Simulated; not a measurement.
**Single-point calculation, with input and output: CrSe2**

The run: single-point calculation of CrSe2 (P-3m1, 6 atoms in the cell). Method and program: DFT PBE+U+D3(BJ), scalar-relativistic, plane waves, PAW, Ueff = 3.7 eV on Cr d, spin-polarised.

The structure derives from a Materials Project entry. Figures and captions count atoms from 1; the log counts them from 0 in places.

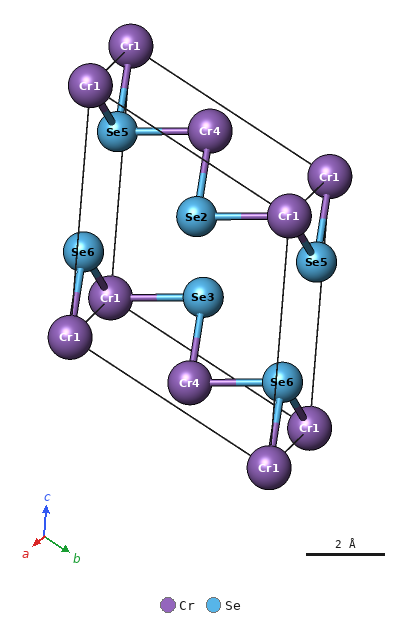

Figure 1. The structure (ball-and-stick view of the reduced cell, seen slightly off an axis; atoms are numbered from 1 in the order of the input).

Summary

| quantity | value |
| --- | --- |
| outcome | converged |
| space group (tolerance 0.01 Å) | P-3m1 (164) |
| electrons treated | 92 |
| free energy | −28632.1498 eV |
| Fermi energy | 9.906 eV |
| gap on the k-point mesh | none (metallic) |
| net moment of the cell | 0.00 μB |
| integrated absolute moment | 7.46 μB |
| pressure | 0.02 GPa |
| largest force (length of the vector) | 0.158 eV/Å |
| hardware | 4 threads of Arm Neoverse N1, 90 GiB of memory available, shared host |
| wall time | 70 s (CPU time 4.6 min) |
| peak memory | 2 GiB |

The input
```yaml
crystal:
  lattice:
    - [-1.7852253335, 3.0921009805, 5.4779894899]
    - [1.7852253335, -3.0921009805, 5.4779894899]
    - [1.7852253334, 3.0921009805, -5.4779894899]
  atoms:
    - { symbol: Cr, position: [0.0, 0.0, 0.0], spin: 2.0 }
    - { symbol: Se, position: [0.5346824392, 0.8680157726, 0.6666666667] }
    - { symbol: Se, position: [0.4653175608, 0.1319842275, 0.3333333333] }
    - { symbol: Cr, position: [0.5, 0.5, 0.0], spin: -2.0 }
    - { symbol: Se, position: [1.0346824392, 1.3680157726, 0.6666666667] }
    - { symbol: Se, position: [0.9653175608, 0.6319842274, 0.3333333333] }
basis:
  ecutwfc: 420
  ecutrho_ratio: 4
kpoints:
  mp_grid: { grid: [8, 8, 8] }
hamiltonian:
  xc: pbe
  hubbard: { sites: [{ species: Cr, l: d, u_eff: 3.7 }] }
  dispersion: d3bj
scf:
  occupations: { method: gaussian, width: 0.05 }
  lower_state_search: "off"
output:
  forces: true
  stress: true
  eigenvalues: true
  populations: true
  hubbard: { sites: [{ species: Cr, l: d }] }
magnetization:
  spin_polarized: true
checkpoint:
  read: start.run
  write: ck
  compress: false
  write_wavefunctions: false
  write_every: 100000
```

Launched with:
```bash
dft run input.yaml --threads 4 --pin off --max-ram 10240MiB --backend cpu --events-out ev --progress --plain --runs-dir out
```

What the program printed
```
Cr: projections on atomic orbitals take those of the free atom [Ne] 3s2 3p6 3d5 4s1, of charge +0.00 (hamiltonian.pseudopotentials.projection_atoms); the dataset's partial waves leave at most 7.0e-7 of an orbital's norm unspanned inside its sphere
Se: projections on atomic orbitals take those of the free atom [Ar] 3d10 4s2 4p4, of charge +0.00 (hamiltonian.pseudopotentials.projection_atoms); the dataset's partial waves leave at most 2.3e-6 of an orbital's norm unspanned inside its sphere
Engine: dft, aarch64-unknown-linux-gnu
Pseudopotentials: kind: paw
Pseudopotential: Cr, paw, valence charge 14, recommended cutoff 420 eV (normal), Cr.paw
Pseudopotential: Se, paw, valence charge 16, recommended cutoff 420 eV (normal), Se.paw
Functional definition: PBE
  parameter kappa = 0.804
  parameter beta = 0.06672455060314922
  exchange = pbe_x(kappa = kappa, mu = beta*pi^2/3)
  correlation = pbe_c(beta = beta)
Crystal: 6 atoms, lattice volume = 120.956 Å³
Basis set: ecut = 420 eV, 2337 PW (Γ), exchange–correlation on 90×90×90 points (8 copies of the dense FFT grid, shifted against one another)
Bands: 58, of which v1, the nominal top of the filled ones, is band 46 counted from 1 (45 counted from 0)
Symmetry: 4 space group operations
Space group: C2/m (ITA 12), of the structure as read, at distance tolerance 4.9e-5 Å
Magnetic group: BNS 12.63 (UNI 70), of the structure as read, at distance tolerance 4.9e-5 Å
k-points: 150 of 512
Non-local potential: Cr, projectors of the file, l = 0: 3, l = 1: 2, l = 2: 3, l = 3: 1
Non-local potential: Se, projectors of the file, l = 0: 2, l = 1: 2, l = 2: 3, l = 3: 1
PAW form: soft (Blöchl's): semilocal exchange-correlation on the pseudo side does not see the compensation charge
PAW one-centre angular grid: Cr, 590 points (default); XC on 64 Gauss nodes
PAW one-centre angular grid: Se, 590 points (default); XC on 64 Gauss nodes
Initial density: read from a saved state, or passed on in memory by an earlier SCF of this step, an earlier step, the calling program or the single point that the run made first
Stability of the state it starts from, as read at its close in the collinear treatment: not read negative (Ritz values of 1 − χ₀K, real part plus size of imaginary part, from 0.80 to 0.91, by its mixing steps under the symmetry group of the SCF that read it); its run was given moments
Starting moments: Σ|m| = 4 μB on 2 of 6 sites; this step starts from the density that it was given
Initial wavefunctions: pseudopotential atomic-orbital guess
Functional: x = pbe(κ = 0.804, μ = 0.2195149727645171), c = pbe(β = 0.06672455060314922)
the translation (0.5, 0.5, 0) carries every atom to within crystal.symmetry.tolerance of an atom of its element with the starting moment reversed, but both spin channels are solved: the run starts from a saved state that isn't shown to keep it, or this solve from the single point that its walk made first
iter 1 solved again at ethr=8.13e-7 eV; its pass at ethr=3.10e-3 eV (dr2=7.48e-4 eV) is discarded
SCF iter   1: F=—  HF=-28632.149308 eV  |F-HF|=—  |Δ(HF+E_count)|=         —  Δρ=7.13e-4 (↑7.13e-4 ↓7.12e-4)  dr2=8.15e-4  dr2_m=3.71e-4  M=0.000 μB ∫|m|=7.450 μB  β_m=0.30  ethr=8.13e-7  ⟨swp⟩=3.0  Hψ=94504  notcnv=0
preconditioner: auto → Kerker (q_TF=auto, 2.607 Å⁻¹)  [metal: Δε(μ)=0.007 eV  Ē_g=9.244 eV  σ=0.050 eV  W_gap=0.08  n_scr=38 (ndim 8)  ℏωp=20.3 eV  f_vac=0.018  D(μ)=3.35/eV (n_scr^D=20)]
spin=Collinear: Kerker preconditioning applied to the charge; magnetization (m = ρ↑ − ρ↓) channel mixes plain (no charge-response kernel on spin).
SCF iter   2: F=—  HF=-28632.149457 eV  |F-HF|=—  |Δ(HF+E_count)|=   1.49e-4  Δρ=5.38e-4 (↑5.38e-4 ↓5.38e-4)  dr2=3.62e-4  dr2_m=2.28e-4  M=0.000 μB ∫|m|=7.450 μB  β_m=0.65  ethr=8.13e-7  ⟨swp⟩=1.0  Hψ=17400  notcnv=0
SCF iter   3: F=—  HF=-28632.149786 eV  |F-HF|=—  |Δ(HF+E_count)|=   3.30e-4  Δρ=2.99e-4 (↑2.99e-4 ↓2.96e-4)  dr2=3.01e-4  dr2_m=3.62e-5  M=0.000 μB ∫|m|=7.459 μB  β_m=0.57  ethr=3.93e-7  ⟨swp⟩=2.0  Hψ=23938  notcnv=0
SCF iter   4: F=—  HF=-28632.149781 eV  |F-HF|=—  |Δ(HF+E_count)|=   5.14e-6  Δρ=6.11e-5 (↑6.11e-5 ↓6.10e-5)  dr2=6.06e-6  dr2_m=2.03e-6  M=-0.000 μB ∫|m|=7.459 μB  β_m=0.78  ethr=3.27e-7  ⟨swp⟩=2.0  Hψ=21232  notcnv=0
SCF iter   5: F=—  HF=-28632.149802 eV  |F-HF|=—  |Δ(HF+E_count)|=   2.13e-5  Δρ=1.31e-5 (↑1.31e-5 ↓1.31e-5)  dr2=5.90e-7  dr2_m=6.86e-8  M=0.000 μB ∫|m|=7.459 μB  β_m=0.89  ethr=6.59e-9  ⟨swp⟩=2.0  Hψ=23211  notcnv=0
SCF iter   6: F=—  HF=-28632.149803 eV  |F-HF|=—  |Δ(HF+E_count)|=   4.32e-7  Δρ=5.68e-6 (↑5.34e-6 ↓5.68e-6)  dr2=1.35e-7  dr2_m=1.10e-8  M=-0.000 μB ∫|m|=7.459 μB  β_m=0.85  ethr=1.09e-10  ⟨swp⟩=5.2  Hψ=68478  notcnv=0
SCF iter   7: F=-28632.149803 eV  HF=-28632.149803 eV  |F-HF|=1.04e-8  |Δ(HF+E_count)|=   9.98e-9  Δρ=2.26e-6 (↑2.25e-6 ↓2.26e-6)  dr2=2.13e-8  dr2_m=3.11e-9  M=0.000 μB ∫|m|=7.459 μB  ethr=1.09e-10  ⟨swp⟩=4.8  Hψ=59221  notcnv=0
WARN: dispersion: an atom stands within reach of a switch of its C6 between two reference coordination numbers of its element: through that C6 alone, e_disp changes by 0.025 eV or more while the distances to its neighbours run over a stretch of 0.05 Å that contains this geometry (sites counted from 0 in the run's list of atoms or, in a supercell that it derives, in that cell's: here a list of 6) — site 0 (Cr): coordination number 6.001 (about 5.80 to 6.20 with every neighbour 0.05 Å farther or nearer), switch near 6.223 between the references 1.827 (weight 1.00) and 10.619 (weight 0.00), e_disp changing by some 0.05 eV; site 3 (Cr): coordination number 6.001 (about 5.80 to 6.20 with every neighbour 0.05 Å farther or nearer), switch near 6.223 between the references 1.827 (weight 1.00) and 10.619 (weight 0.00), e_disp changing by some 0.05 eV; some 0.10 eV in sum. This is how the published method behaves, and the energy and the forces stay consistent. Where you compare this geometry's total energy with another's, compare their components.e_disp too, and, where the geometries are yours to choose, keep both on one side of the switch, which a site's coordination number tells: a relaxation that ends in reach of it can search the other side under relax.adjacent_minimum: search, except where no move that the cell, the constraints and the symmetry allow carries the atom there
SCF 1 converged in 7 iterations: F = -28632.149803 eV  dr2 = 2.13e-8
  greatest PAW one-centre occupation: 1.000 electrons in one spin orbital (limit 2), on the Cr atom at site 0 (counted from 0), in its partial waves of l = 0
```

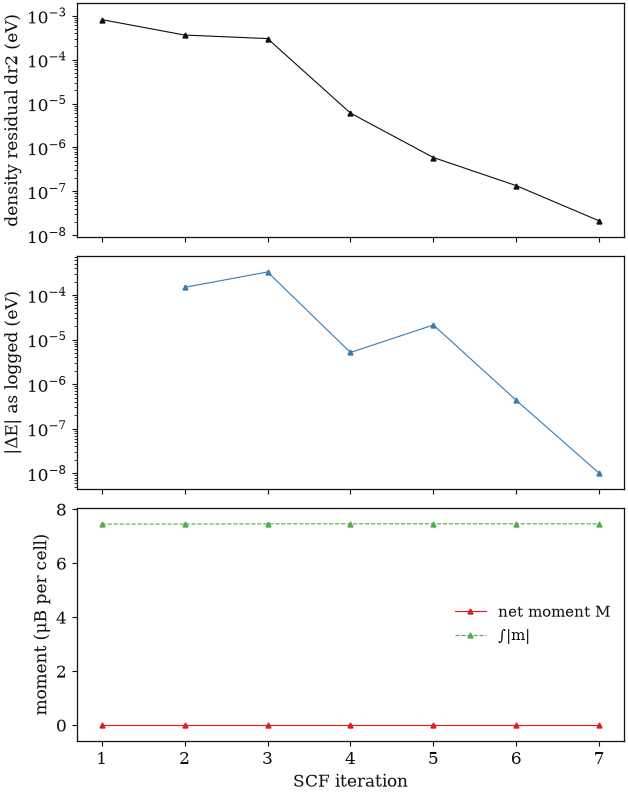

Figure 2. Convergence of the self-consistent field: density residual dr2, size of the energy change and magnetic moment against the SCF iteration. The residual falls at every step. The net moment stays at 0.0 μB per cell.

```
WARN: this result may not be the lowest state: it starts from a saved state, and a run that led to that state saw a lower one. See that run's warnings
SCF converged after 7 iterations
Magnetization: 0.0000 μB (46.0000 up, 46.0000 down)
Absolute magnetization: 7.4558 μB (∫|ρ↑−ρ↓|, with the PAW one-centre terms)
Spin contamination: 3.4381 ħ² per cell (⟨S²⟩ above its minimum at these occupations)
Per-site moments (μB) at R_I (Å): [(3.0157474838511464, 1.0386759949036242), (0.06293699700530259, 1.0386759949694373), (0.06293699700530268, 1.0386759949694377), (-3.0157417989191404, 1.0386759949567643), (-0.06293690457469932, 1.0386759949036244), (-0.06293690457469937, 1.0386759949036242)]
Free energy (F): -28632.149803 eV
Harris-Foulkes:  -28632.149803 eV  (|F-HF|=1.04e-8)
Internal energy: -28632.145654 eV  (E = F + TS)
E sigma→0 (E₀):  -28632.147728 eV
Entropy (-TS):   -0.004149 eV (-0.691 meV/atom)
Fermi energy:    9.905577 eV
--- Per-component energies (eV) ---
  E_band       = -1925.102925
  E_kinetic    = 1157.253764
  E_local      = -12563.658174  (includes V_loc(G=0)·N_el)
  E_nonlocal   = -2215.873954
  E_hartree    = 6032.401700
  E_xc         = -693.984952
  E_vxc        = -745.994412  (∫ρ·V_xc dr)
  E_hubbard    = 4.158504  (on-site DFT+U / exact-exchange correction)
  E_vhub       = -9.522712  (the Hubbard potential's part of the band-sum identity)
  E_paw        = -10041.900311  (= ΣΔE_a)
  E_vpaw       = 387.893780  (= ΣTr[D̂ρ^β])
  E_aug_tail   = -0.001661  (compensation charges beyond the density's cutoff)
  E_ewald      = -10307.795958
  E_disp       = -2.744612  (pairwise vdW)
  E_smearing   = -0.004149  (= −TS)
  E_closure    = -0.000000  (closes the sum)
  Σ components = -28632.149803   (vs F -28632.149803, Δ=0.00e0)
--- Forces (eV/Å), atoms counted from 1 ---
  atom   1  Cr     0.00000000     0.00000000     0.00000000
  atom   2  Se     0.00000000    -0.09094557    -0.12934085
  atom   3  Se    -0.00000000     0.09094557     0.12934085
  atom   4  Cr     0.00000000     0.00000000     0.00000000
  atom   5  Se     0.00000000    -0.09095160    -0.12934008
  atom   6  Se    -0.00000000     0.09095160     0.12934008
  max |Σ_I F_I| component: 0.00e0 eV/Å
--- Stress (GPa, compression-positive) ---
        0.506746       0.000000      -0.000000
        0.000000      -0.731735       0.311944
       -0.000000       0.311961       0.289382
  P = ⅓ Tr σ = 0.0215 GPa (0.215 kbar)
--- Band table (eV; the first three rows and the last of 300) ---
  k-point 0 ↑: bands = ["-62.3508", "-59.1107", "-37.1696", "-37.1687", "-37.1656", "-37.1651", "-37.1630", "-37.1625", "-37.1569", "-37.1560", "-37.1548", "-37.1540", "-37.1525", "-37.1523", "-37.1504", "-37.1503", "-37.1465", "-37.1464", "-37.1375", "-37.1373", "-37.1313", "-37.1311", "-33.7467", "-33.7011", "-33.6970", "-30.5713", "-30.5073", "-30.4938", "-3.9537", "-2.2152", "-2.0146", "-1.9363", "4.5014", "4.6311", "5.3649", "6.9277", "6.9539", "7.2970", "7.6590", "7.8591", "8.8799", "8.9036", "9.1789", "9.5260", "10.7447", "10.7497", "11.3890", "11.9056", "12.2772", "13.2593", "13.8738", "14.1680", "14.3691", "14.5730", "15.6064", "15.8246", "16.1882", "16.7073"]
  k-point 1 ↑: bands = ["-62.3507", "-59.1106", "-37.1698", "-37.1687", "-37.1654", "-37.1649", "-37.1629", "-37.1626", "-37.1568", "-37.1560", "-37.1547", "-37.1541", "-37.1525", "-37.1523", "-37.1504", "-37.1503", "-37.1466", "-37.1464", "-37.1377", "-37.1371", "-37.1311", "-37.1308", "-33.7463", "-33.7007", "-33.6995", "-30.5707", "-30.5101", "-30.4936", "-3.7900", "-2.1941", "-2.0362", "-1.9061", "4.7163", "4.8828", "5.4451", "6.7898", "6.9696", "7.2022", "7.6533", "7.7880", "8.4502", "8.5967", "9.0898", "9.2846", "9.7272", "10.3717", "10.9300", "12.0853", "12.4019", "13.5481", "13.8936", "14.1609", "14.2830", "14.5290", "16.5305", "16.6256", "16.8305", "17.5321"]
  k-point 2 ↑: bands = ["-62.3504", "-59.1104", "-37.1700", "-37.1688", "-37.1652", "-37.1646", "-37.1631", "-37.1623", "-37.1567", "-37.1559", "-37.1547", "-37.1542", "-37.1524", "-37.1521", "-37.1504", "-37.1504", "-37.1467", "-37.1465", "-37.1380", "-37.1369", "-37.1307", "-37.1302", "-33.7454", "-33.7053", "-33.6998", "-30.5694", "-30.5170", "-30.4932", "-3.3374", "-2.1535", "-2.0852", "-1.8197", "5.3042", "5.3344", "5.3859", "6.3117", "6.9523", "7.0114", "7.5836", "7.6820", "7.8769", "8.1900", "8.3043", "9.0310", "9.0840", "9.7092", "10.0585", "12.1510", "12.5738", "13.8578", "14.0086", "14.0280", "14.3319", "14.5075", "16.9970", "17.5394", "17.7142", "18.2346"]
  k-point 149 ↓: bands = ["-62.3507", "-59.1110", "-37.1708", "-37.1675", "-37.1655", "-37.1651", "-37.1635", "-37.1620", "-37.1566", "-37.1561", "-37.1547", "-37.1546", "-37.1531", "-37.1516", "-37.1505", "-37.1503", "-37.1467", "-37.1461", "-37.1390", "-37.1357", "-37.1318", "-37.1307", "-33.7466", "-33.7010", "-33.6970", "-30.5713", "-30.5074", "-30.4938", "-3.2395", "-3.0305", "-2.3147", "-1.9407", "4.8514", "6.0039", "6.7492", "6.8276", "7.0191", "7.2961", "7.4918", "7.8372", "8.1860", "8.4559", "8.5100", "9.0491", "9.1838", "10.3107", "10.3159", "12.2525", "12.5451", "13.1396", "14.1820", "14.4274", "14.4772", "14.5659", "16.4033", "16.8603", "16.9426", "17.7674"]
Occupation matrices written to [file]
--- Löwdin populations: 6 sites ---
  site symbol       q [e]    m [muB]
     0     Cr     13.3398     3.4048
     1     Se     16.2514     0.1012
     2     Se     16.2514     0.1012
     3     Cr     13.3398    -3.4047
     4     Se     16.2514    -0.1012
     5     Se     16.2514    -0.1012
  spilling = 0.003420 (of n_electrons = 92.000000)
--- Occupation matrices: 2 shells (run DFT+U table (all-electron-ortho-atomic); ε = 6.45e-3) ---
  Cr0 d_3D: site group D3d (-3m); on the run's cell C2h (2/m)
  Cr0 d_3D up     Tr n = 4.0967  λ = 0.572 0.604 0.967 0.976 0.977  [xz 0.67 (Eg 1.00) Eg(1.00)/Bg(1.00) | yz 0.69 (Eg 1.00) Eg(1.00)/Ag(1.00) | x2-y2 0.45 (T2g 1.00) Eg(0.67)/Ag(1.00) | 2× xy 0.34 (T2g 1.00) Eg(0.67)/Ag(0.50)]
  Cr0 d_3D dn     Tr n = 0.7248  λ = 0.054 0.056 0.063 0.268 0.284  [2× z2 0.45 (T2g 1.00) Eg(0.55)/Ag(0.50) | x2-y2 0.61 (T2g 1.00) Eg(0.90)/Ag(1.00) | yz 0.68 (Eg 1.00) Eg(1.00)/Ag(1.00) | xz 0.70 (Eg 1.00) Eg(1.00)/Bg(1.00)]
  Cr3 d_3D: site group D3d (-3m); on the run's cell C2h (2/m)
  Cr3 d_3D up     Tr n = 0.7248  λ = 0.054 0.056 0.063 0.268 0.284  [2× z2 0.45 (T2g 1.00) Eg(0.55)/Ag(0.50) | x2-y2 0.61 (T2g 1.00) Eg(0.90)/Ag(1.00) | yz 0.68 (Eg 1.00) Eg(1.00)/Ag(1.00) | xz 0.70 (Eg 1.00) Eg(1.00)/Bg(1.00)]
  Cr3 d_3D dn     Tr n = 4.0967  λ = 0.572 0.604 0.967 0.976 0.977  [xz 0.67 (Eg 1.00) Eg(1.00)/Bg(1.00) | yz 0.69 (Eg 1.00) Eg(1.00)/Ag(1.00) | x2-y2 0.45 (T2g 1.00) Eg(0.67)/Ag(1.00) | 2× xy 0.34 (T2g 1.00) Eg(0.67)/Ag(0.50)]
  Tr n, λ and their labels are of the run-group-symmetrised matrices; stabiliser: 8 of 16 elements of G0×{1,Θ} (closed), max defect 4.3e-6 at τ = 1.4e-3
```

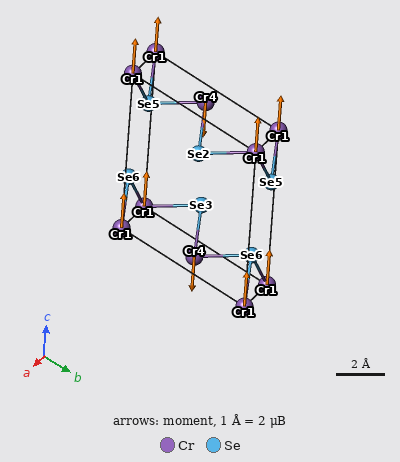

Figure 3. Magnetic moments of the sites as orange arrows (ball-and-stick view of the reduced cell, seen slightly off an axis; atoms are numbered from 1 in the order of the input); small moments hardly show. The run is collinear, so the axis drawn is arbitrary. Site moments: Cr1 (3.02 μB); Cr4 (−3.02 μB); Se2, Se3 (0.06 μB); Se5, Se6 (−0.06 μB). They are counted near the atoms and needn't add up to the moment of the cell.

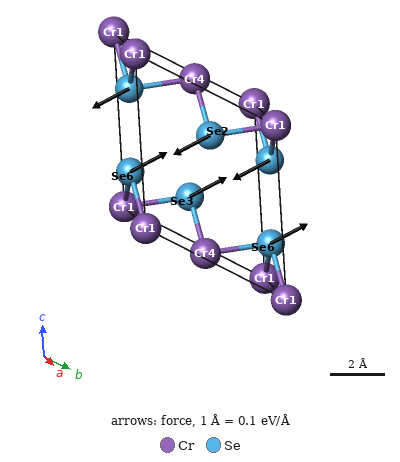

Figure 4. Forces on the atoms as black arrows (ball-and-stick view of the reduced cell, seen slightly off an axis; atoms are numbered from 1 in the order of the input). The largest act on all 4 Se atoms (0.16 eV/Å). The geometry is not a stationary point of this energy.
